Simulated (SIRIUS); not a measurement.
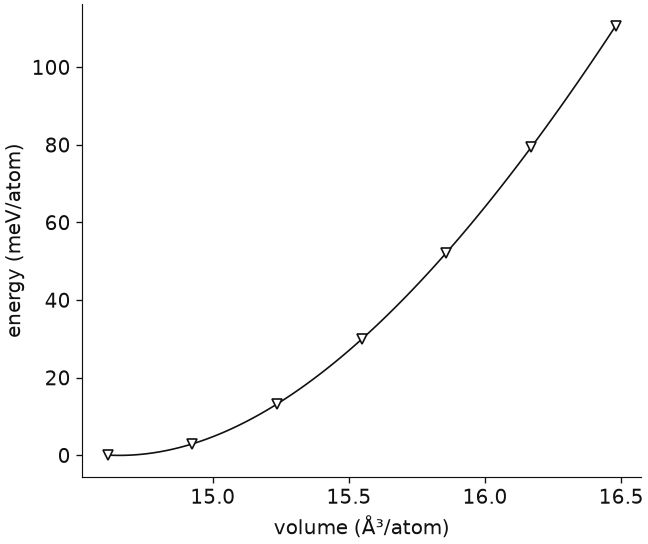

The picture above shows the energy against volume for Pd, space group Im-3m (No. 229).

Starting cell:
```xyz
1
Lattice="-1.5723 1.5723 1.5723 1.5723 -1.5723 1.5723 1.5723 1.5723 -1.5723" Properties=species:S:1:pos:R:3 pbc="T T T"
Pd    0.0000    0.0000    0.0000
```

Method: plane-wave DFT, no spin polarisation; energies at scaled volumes of the given cell, shape and fractions fixed, counted from the fit's minimum, third-order Birch-Murnaghan fit (SIRIUS 7.10.0). Level: PBEsol.

- k mesh: 12×12×12
- occupations: Fermi–Dirac
- smearing width: 0.05 eV
- potentials: dojo sr pbesol 0.4.1 standard
- wave cutoff: 1127 eV
- density cutoff: 4507 eV

From this curve and the settings, what does the calculation give for the pressure at the same points?

The pressure falls from 0.58 GPa at volume 14.61 Å³/atom to −17.14 GPa at 16.48 Å³/atom, and changes sign near 14.66 Å³/atom.

| volume (Å³/atom) | pressure (GPa) |
| --- | --- |
| 14.61 | 0.58 |
| 14.93 | −3.49 |
| 15.24 | −7.04 |
| 15.55 | −10.13 |
| 15.86 | −12.81 |
| 16.17 | −15.13 |
| 16.48 | −17.14 |

Keep in mind: the fit and the printed pressures may not fully agree, or the minimum may lie near the end of the range.

Run time: the PBEsol equation of state behind this took 2.6 min of wall time on one thread of Arm Neoverse V2. The host was shared, so the time is rough.
